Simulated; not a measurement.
```xyz
10
Lattice="4.5147 0.0000 0.0000 0.0000 4.5147 0.0000 0.0000 0.0000 13.3629" Properties=species:S:1:pos:R:3 pbc="T T T"
Ba    0.0000    0.0000    0.0000
Ba    2.2573    2.2573    6.6815
Mn    0.0000    2.2573    3.3407
Mn    2.2573    0.0000   10.0222
Mn    2.2573    0.0000    3.3407
Mn    0.0000    2.2573   10.0222
Sb    0.0000    0.0000    8.5441
Sb    2.2573    2.2573    1.8627
Sb    0.0000    0.0000    4.8188
Sb    2.2573    2.2573   11.5003
```

Space group I4/mmm; a structure from a database of computed crystals, not necessarily the ambient phase; changed on purpose from its base cell (volume × 1.10, shape and atoms relaxed); computed pressure about −3 GPa in this cell; the SCF solution may not be the lowest one; the program warned that another magnetic order may lie lower; spin-polarised.

The calculation used DFT PBEsol, scalar-relativistic, plane waves, PAW.

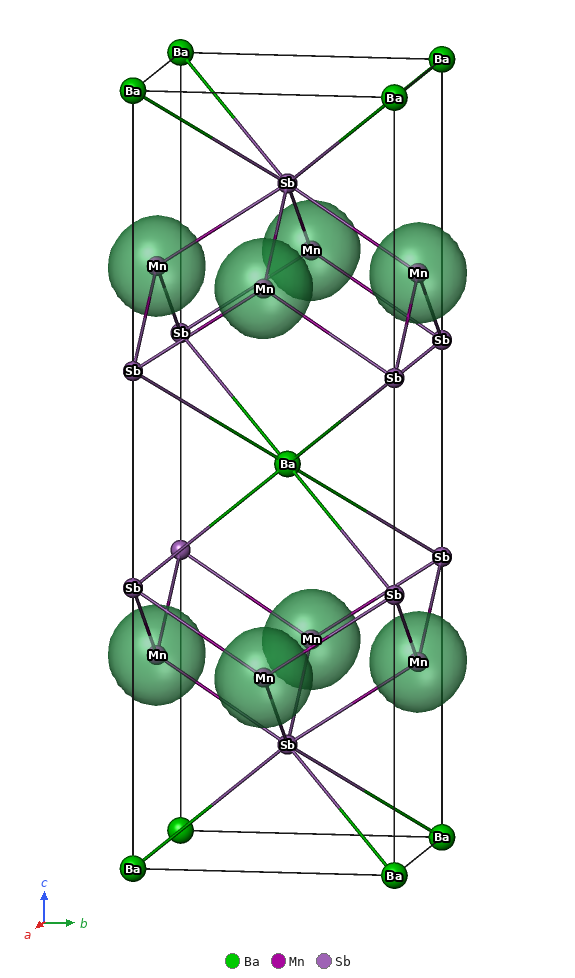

BaMn₂Sb₂. Isosurfaces of the magnetisation density (up minus down) at +0.3 (green) and −0.3 e/Å³ (red), seen slightly off an axis. Sticks mark near contacts.

In a PAW calculation such maps are meaningful between the atoms, not at the nuclei.

### Where is the spin, and how is it ordered?

The spin density sits on Mn: +3.6 μB (×4) in one cell of 10 atoms, with smaller moments on other sites: Ba (up to +0.05 μB) and Sb (up to −0.05 μB): parallel moments (a ferromagnetic arrangement) in this solution. The cell of the calculation (5 atoms) carries 7.7 μB of net spin moment. Only one sign reaches the isovalue.

The PBEsol fixed-volume relaxation behind this (5 atoms in its input) took 3.3 min of wall time on 2 threads of Intel Xeon 6975P-C (Granite Rapids), with a peak memory of 1.6 GiB. Command: `dft run input.yaml --threads 2 --pin off --max-ram 5120MiB --backend cpu --events-out ev --progress --plain --runs-dir out`. The host was shared, so the time is rough. The program was a development build.
